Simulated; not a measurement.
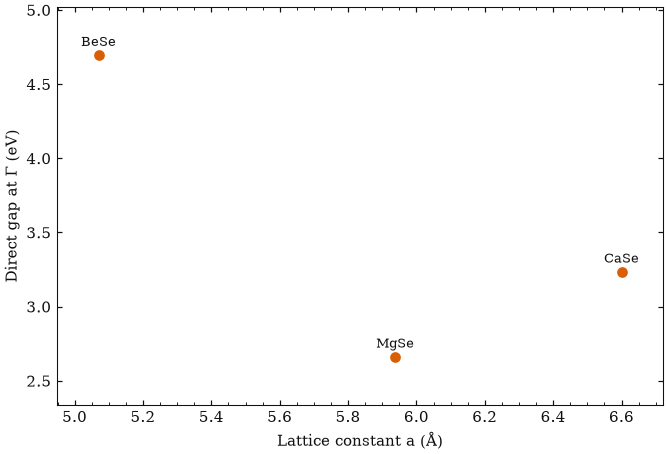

Direct gap at Γ, for three zincblende crystals against the lattice constant, each in its database cell. All by LAPW with PBE, without spin-orbit coupling, no moments; potentials: all-electron LAPW.

**How does the value at Γ change from Be to Ca?**

BeSe 4.70, MgSe 2.66 and CaSe 3.23 eV: it doesn't move in one direction down the group.

| compound | a (Å) | k mesh | Γ (eV) | smallest gap found (eV) |
| --- | --- | --- | --- | --- |
| BeSe | 5.070 | 9×9×9 | 4.70 | 2.62 |
| MgSe | 5.938 | 8×8×8 | 2.66 | 2.66 |
| CaSe | 6.600 | 7×7×7 | 3.23 | 3.15 |

Spin-orbit coupling is left out, which matters for Se. LDA, GGA and most meta-GGA functionals understate gaps. The usual form of MgSe is rocksalt. The usual form of CaSe is rocksalt. The cells aren't all at rest for this functional, so they lie at different pressures. In BeSe and CaSe the smallest gap is indirect or lies off these points.

Timing: 3 timed runs behind this (PBE single point; inputs of 2 atoms) needed 3 to 6 s of wall time each, on one thread of various AMD EPYC, Arm Neoverse and Intel Xeon processors. The hosts were shared, so the times are rough. The program was a development build.
